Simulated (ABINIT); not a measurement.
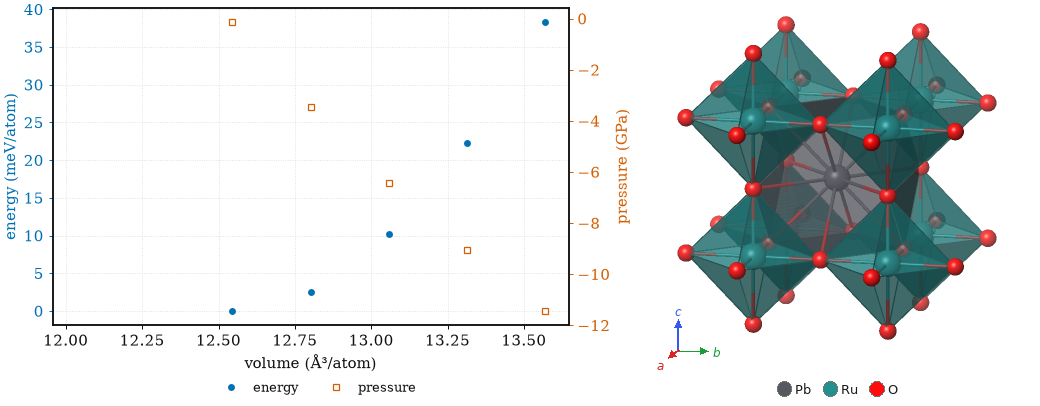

The picture above shows the energy and pressure against volume for RuPbO₃, space group Pm-3m (No. 221). The conventional cell is drawn beside the plot.

Starting cell:
```
CELL_PARAMETERS angstrom
4.00014 0.00000 0.00000
0.00000 4.00014 0.00000
0.00000 0.00000 4.00014
ATOMIC_POSITIONS crystal
Pb 0.50000 0.50000 0.50000
Ru 0.00000 0.00000 0.00000
O 0.50000 0.00000 0.00000
O 0.00000 0.50000 0.00000
O 0.00000 0.00000 0.50000
```

Calculation (ABINIT 10.8.3): plane-wave DFT, no spin polarisation; energies at scaled volumes of the given cell, shape and fractions fixed, counted from the fit's minimum, third-order Birch-Murnaghan fit. Level: PBE.

k mesh 7×7×7; occupations Fermi–Dirac; smearing width 0.05 eV; potentials JTH PAW PBE v2.0; wave cutoff 625.9 eV; program settings ecut fine grid 1224.51 eV.

The points at volume 12.03 Å³/atom and 12.29 Å³/atom are left out of the plot. What values does the calculation give there?

```csv
volume (Å³/atom),energy (meV/atom),pressure (GPa)
12.03,12.68,7.95
12.29,3.11,3.64
```

Caveats: pressures at fixed basis lie under the slope of the energies; spin-orbit coupling left out, heavy elements.

The PBE equation of state behind this (5 atoms in its input) took 7 min of wall time on one thread of Arm Neoverse V2. Command: `abinit run.abi > log 2>&1`. The host was shared with other jobs.
